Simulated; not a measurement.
Read the following structure.

```cif
data_structure
_symmetry_space_group_name_H-M 'P 1'
_symmetry_Int_Tables_number 1
_cell_length_a 2.4557
_cell_length_b 2.4557
_cell_length_c 21.7358
_cell_angle_alpha 90.000
_cell_angle_beta 90.000
_cell_angle_gamma 120.000
_cell_volume 113.52
loop_
_atom_site_label
_atom_site_type_symbol
_atom_site_fract_x
_atom_site_fract_y
_atom_site_fract_z
_atom_site_occupancy
C1 C 0.00000 0.00000 0.91898 1
C2 C 0.33333 0.66667 0.91898 1
C3 C 0.00000 0.00000 0.74769 1
C4 C 0.33333 0.66667 0.74769 1
C5 C 0.66667 0.33333 0.25231 1
C6 C 0.00000 0.00000 0.25231 1
C7 C 0.66667 0.33333 0.08102 1
C8 C 0.00000 0.00000 0.08102 1
C9 C 0.33333 0.66667 0.58565 1
C10 C 0.66667 0.33333 0.58564 1
C11 C 0.33333 0.66667 0.41436 1
C12 C 0.66667 0.33333 0.41435 1
```

Q: What does this file describe?

A: The element is carbon. Its lattice is rhombohedral (trigonal R), its space group R-3m (No. 166). The cell holds twelve atoms. C bonds to three C in a trigonal planar arrangement at 1.42 Å. The contacts within bonding distance build C layers parallel to (001).

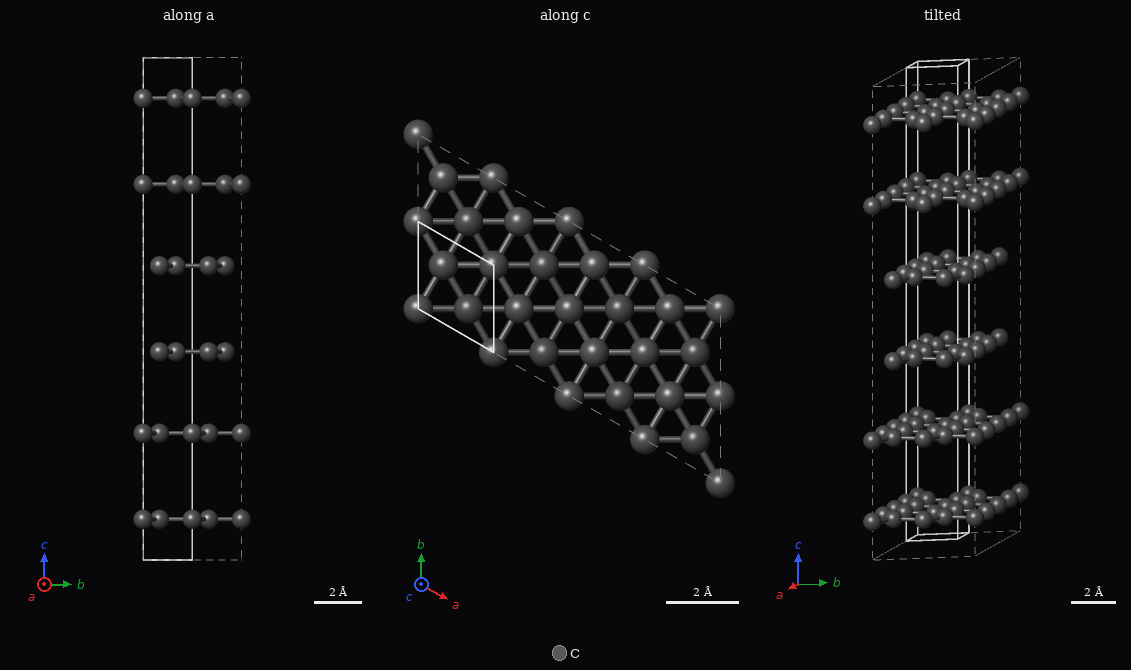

The figure gives a ball-and-stick picture of the atoms, viewed along the a axis, along the c axis and slightly off an axis. The conventional unit cell (solid box) is repeated to 4×2×1 cells.

The initial geometry was a structure listed in the Materials Project. Earlier steps of the study, as a rule a relaxation of our own, may have changed the cell and positions, so they can lie some per cent off the listed ones. It was run through an electronic-structure code as a DFT input.

A run of the calculation behind this (4 atoms in its input, 2 SCF iterations) took 41 s of wall time on one thread of Intel Xeon Platinum 8375C (Ice Lake), with a peak memory of 0.67 GiB. The command was `dft run input.yaml --threads 1 --pin off --max-ram 2560MiB --backend cpu --events-out ev --progress --plain --runs-dir out`. The host was shared, so the time is rough. The program was a development build.
